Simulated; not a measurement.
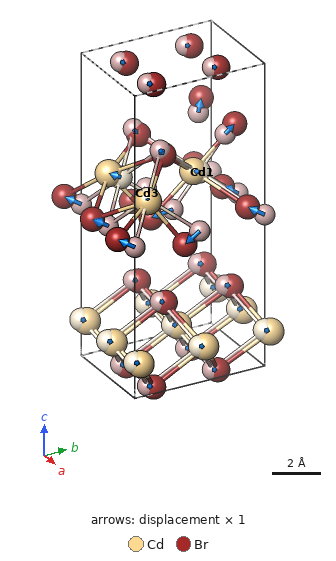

This is a relaxation of a defect cell of composition Cd7Br16 (cell charge −2) (started half-way along a vacancy jump, in the symmetry of that start). The starting structure is drawn faded, the final one solid; blue arrows show the displacements, at their true length.

A ball-and-stick model of the cell of the calculation (origin shifted), seen slightly off an axis.

All numbers below come from an electronic-structure code, DFT PBEsol, scalar-relativistic, plane waves, PAW.

The input:
```yaml
crystal:
  lattice:
    - [3.968177492, -6.8730850296, 0.0]
    - [-7.936354984, 0.0, 0.0]
    - [0.0, 0.0, -13.0990462853]
  atoms:
    - { symbol: Cd, position: [0.4166666667, 0.3333333333, 0.6250077673] }
    - { symbol: Cd, position: [0.1666666667, 0.8333333333, 0.6250077673] }
    - { symbol: Cd, position: [0.6666666667, 0.8333333333, 0.6250077673] }
    - { symbol: Cd, position: [0.3333333333, 0.1666666667, 0.1250077673] }
    - { symbol: Cd, position: [0.8333333333, 0.1666666667, 0.1250077673] }
    - { symbol: Cd, position: [0.3333333333, 0.6666666667, 0.1250077673] }
    - { symbol: Cd, position: [0.8333333333, 0.6666666667, 0.1250077673] }
    - { symbol: Br, position: [0.1666666667, 0.3333333333, 0.0063253644] }
    - { symbol: Br, position: [0.6666666667, 0.3333333333, 0.0063253644] }
    - { symbol: Br, position: [0.1666666667, 0.8333333333, 0.0063253644] }
    - { symbol: Br, position: [0.6666666667, 0.8333333333, 0.0063253644] }
    - { symbol: Br, position: [0.3333333333, 0.1666666667, 0.5063253644] }
    - { symbol: Br, position: [0.8333333333, 0.1666666667, 0.5063253644] }
    - { symbol: Br, position: [0.3333333333, 0.6666666667, 0.5063253644] }
    - { symbol: Br, position: [0.8333333333, 0.6666666667, 0.5063253644] }
    - { symbol: Br, position: [0.0, 0.5, 0.7436668683] }
    - { symbol: Br, position: [0.5, 0.5, 0.7436668683] }
    - { symbol: Br, position: [0.0, 1.0, 0.7436668683] }
    - { symbol: Br, position: [0.5, 1.0, 0.7436668683] }
    - { symbol: Br, position: [0.5, 0.5, 0.2436668683] }
    - { symbol: Br, position: [1.0, 0.5, 0.2436668683] }
    - { symbol: Br, position: [0.5, 1.0, 0.2436668683] }
    - { symbol: Br, position: [1.0, 1.0, 0.2436668683] }
total_charge: -2
basis:
  ecutwfc: 420
kpoints:
  mp_grid: { grid: [3, 3, 2] }
hamiltonian:
  xc: pbesol
scf:
  occupations: { method: gaussian, width: 0.05 }
output:
  forces: true
  stress: true
  eigenvalues: true
  write_density: true
  write_potential: true
  elf: true
  volumetric_format: npy
relax:
  adjacent_minimum: "off"
  f_tol: 0.02
  max_steps: 60
  escape_saddle: false
```

Run as
```bash
dft run input.yaml --threads 4 --pin off --max-ram 9216MiB --backend cpu --events-out ev --progress --plain --runs-dir out
```

Question: Atoms of which element are displaced furthest, and by how much?

Answer: Bromine: up to 1.00 Å, against 0.57 Å for cadmium.

Question: Describe the change and its energy.

Answer: Over 12 geometry steps the energy falls by 6.930 eV per cell of the calculation. Largest force component: 14 eV/Å at the start, 0.014 eV/Å at the end. The largest move is that of Br12, 1.00 Å roughly along [−1 −2 0]. Largest moves by element: Br 1.00 Å, Cd 0.57 Å. The lattice vectors keep their values. Among the contacts that change: Cd1–Br12 1.931 → 2.647 Å, Cd1–Br14 3.406 → 2.894 Å, Cd1–Br18 3.406 → 2.916 Å, Cd2–Br16 2.769 → 2.566 Å. Among the angles between lasting bonds that change: Br14–Cd3–Br18 180.0° → 166.3°, Br14–Cd2–Br18 180.0° → 166.8°, Br14–Cd3–Br15 91.6° → 81.4°.

Limits of the set-up: the periodic images lie only 7.9 Å apart, so the values are limited by the cell's size; the cell is charged, on a uniform background, and energies carry no finite-size correction.

The PBEsol relaxation behind this (23 atoms in its input) took 7.3 min on 4 threads of Arm Neoverse V2, with a peak memory of 2.4 GiB. The host was shared with other jobs. The program was a development build.
